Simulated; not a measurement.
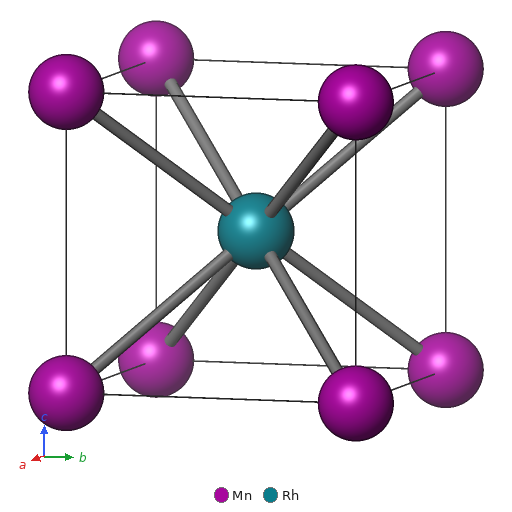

System: MnRh, space group Pm-3m (No. 221). The picture shows the conventional cell.

Starting cell:
```
CELL_PARAMETERS angstrom
3.04400 0.00000 0.00000
0.00000 3.04400 0.00000
0.00000 0.00000 3.04400
ATOMIC_POSITIONS crystal
Mn 0.00000 0.00000 0.00000
Rh 0.50000 0.50000 0.50000
```

Input of one of the runs behind the figure:
```
crystal:
  lattice:
    - [3.044, 0.0, 0.0]
    - [0.0, 3.044, 0.0]
    - [0.0, 0.0, 3.044]
  atoms:
    - { symbol: Mn, position: [0.0, 0.0, 0.0] }
    - { symbol: Rh, position: [0.5, 0.5, 0.5] }
basis:
  ecutwfc: 420
kpoints:
  mp_grid: { grid: [14, 14, 14] }
hamiltonian:
  xc: pbe
scf:
  occupations: { method: gaussian, width: 0.1 }
  lower_state_search: "off"
output:
  forces: true
  stress: true
  eigenvalues: true
magnetization:
  spin_polarized: true
  initial_magnetization: 2.5
  spin_locking: { lock_magnetization: hard }
```

Run as:
```bash
dft run input.yaml --threads 1 --pin off --max-ram 2560MiB --backend cpu --events-out ev --progress --plain --runs-dir out
```

How it was computed, with an electronic-structure code: fixed-spin-moment curve at fixed atoms: the total collinear moment of the cell is held, energies count from the lowest point of the curve, pressure is positive in compression; plane-wave DFT of a periodic cell. Level: PBE, collinear spin.

cell charge 0 e; exact exchange fraction 0; potentials PAW default; wave cutoff 420 eV; k mesh 14x14x14; occupation rule Gaussian; occupation width 0.1 eV.

Predict the energy above the lowest and pressure against held cell moment. The held cell moment takes the values 0.00, 0.62, 1.25, 1.88, 2.50, 3.12, 3.75, 4.38, 5.00 μB.

The energy above the lowest is 622 meV/atom at held cell moment 0.00 μB and 135 meV/atom at 5.00 μB; the lowest computed point is at held cell moment 4.38 μB (0 meV/atom), and no other minimum shows. The pressure rises from −19.4 GPa at held cell moment 0.00 μB to 6.5 GPa at 5.00 μB, and changes sign near 4.36 μB.

```json
{"held cell moment (μB)": "0.00", "energy above the lowest (meV/atom)": "622", "pressure (GPa)": "-19.4"}
{"held cell moment (μB)": "0.62", "energy above the lowest (meV/atom)": "575", "pressure (GPa)": "-15.2"}
{"held cell moment (μB)": "1.25", "energy above the lowest (meV/atom)": "487", "pressure (GPa)": "-13.4"}
{"held cell moment (μB)": "1.88", "energy above the lowest (meV/atom)": "375", "pressure (GPa)": "-10.7"}
{"held cell moment (μB)": "2.50", "energy above the lowest (meV/atom)": "252", "pressure (GPa)": "-8.0"}
{"held cell moment (μB)": "3.12", "energy above the lowest (meV/atom)": "136", "pressure (GPa)": "-6.0"}
{"held cell moment (μB)": "3.75", "energy above the lowest (meV/atom)": "16", "pressure (GPa)": "-4.2"}
{"held cell moment (μB)": "4.38", "energy above the lowest (meV/atom)": "0", "pressure (GPa)": "0.1"}
{"held cell moment (μB)": "5.00", "energy above the lowest (meV/atom)": "135", "pressure (GPa)": "6.5"}
```

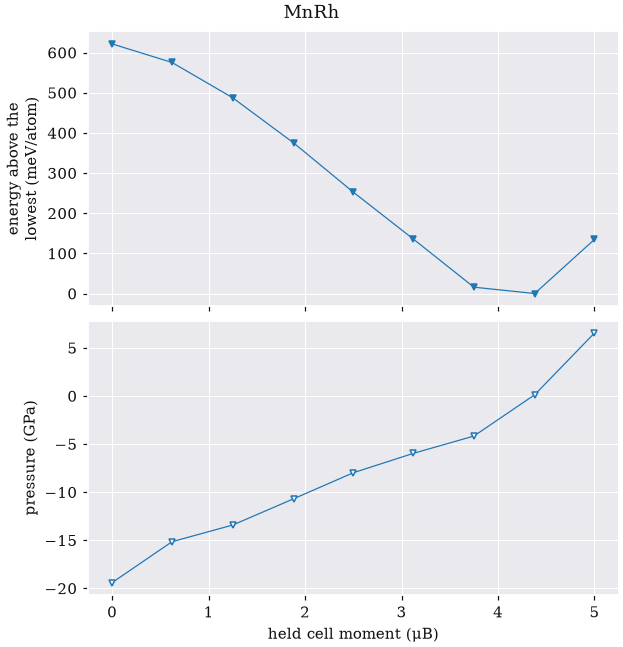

Caveats: one run started without moments.

Run times: 8 timed runs behind this (PBE single point; inputs of 2 atoms) took 4.5 to 13 s of wall time each (median 9.3 s), on one thread of Arm Neoverse V2. The hosts were shared, and the program was a development build.
